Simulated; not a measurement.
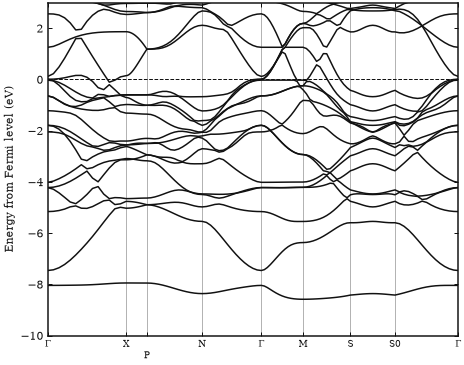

Write a caption that states what the plot shows.

Band structure of LaB₂Rh₂C, space group I4/mmm, 6 atoms in the cell. Computed with an electronic-structure code: DFT, PBE, PAW with the program's default frozen-core files, scalar-relativistic, no spin polarisation, 10×10×10 k mesh, 420 eV cutoff. Energies are counted from the Fermi level. The path runs straight from each named point to the next.

A metal: bands cross the Fermi level along this path. At S0 the nearest levels lie 0.43 eV below and 1.86 eV above the Fermi level.

The run behind this (6 atoms in its input) took 57 s of wall time on 2 threads (processor not recorded). The program was a development build.
